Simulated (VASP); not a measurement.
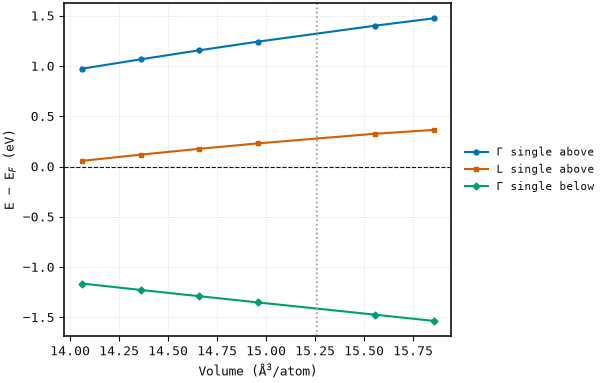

Levels at named k points against volume, from the Fermi level of each run. Each is named by its point, its degeneracy (spin aside) and its side of the Fermi level at the middle volume, where it is the nearest level on that side. One run is left out (dotted line).

System: Si, space group Fmmm (No. 69), 4 atoms in the primitive cell. The cell is scaled at fixed shape and fractional positions; at the middle volume, a = 5.35 Å, b = 5.24 Å, c = 3.60 Å, α = 71.86°, β = 68.44°, γ = 39.71°. Level of theory: PBE, VASP PAW PBE potentials, release 64 (Si), no spin polarisation, no spin-orbit coupling, 8×8×8 k mesh, 520 eV cutoff, Fermi-Dirac smearing of 0.05 eV; code VASP.

| volume | Γ single above (eV) | L single above (eV) | Γ single below (eV) |
| --- | --- | --- | --- |
| 14.06 Å³/atom | 0.97 | 0.06 | −1.16 |
| 14.36 Å³/atom | 1.07 | 0.12 | −1.23 |
| 14.66 Å³/atom | 1.16 | 0.18 | −1.29 |
| 14.96 Å³/atom | 1.24 | 0.23 | −1.35 |
| 15.56 Å³/atom | 1.40 | 0.33 | −1.47 |
| 15.86 Å³/atom | 1.47 | 0.36 | −1.54 |

> Estimate the levels at 15.26 Å³/atom.

Fits against the logarithm of the volume give +1.32 eV for Γ single above, +0.27 eV for L single above and −1.41 eV for Γ single below. The run gives +1.32, +0.28 and −1.41 eV; the largest miss is under 0.01 eV.

This isn't the form of Si at room conditions, which is diamond. The Fermi level is that of this mesh and smearing. The pressure runs from 12 to −3 GPa along the series.

Wall-clock times with 4 atoms in the input: PBE equation of state (6 runs), 63 to 77 s each; PBE single point, 70 s. They ran on one MPI rank of Intel Xeon Platinum 8488C (Sapphire Rapids). Launch command: `mpirun -np 1 vasp_std > vasp.out`. This isn't a like-for-like benchmark. The hosts were shared with other jobs.
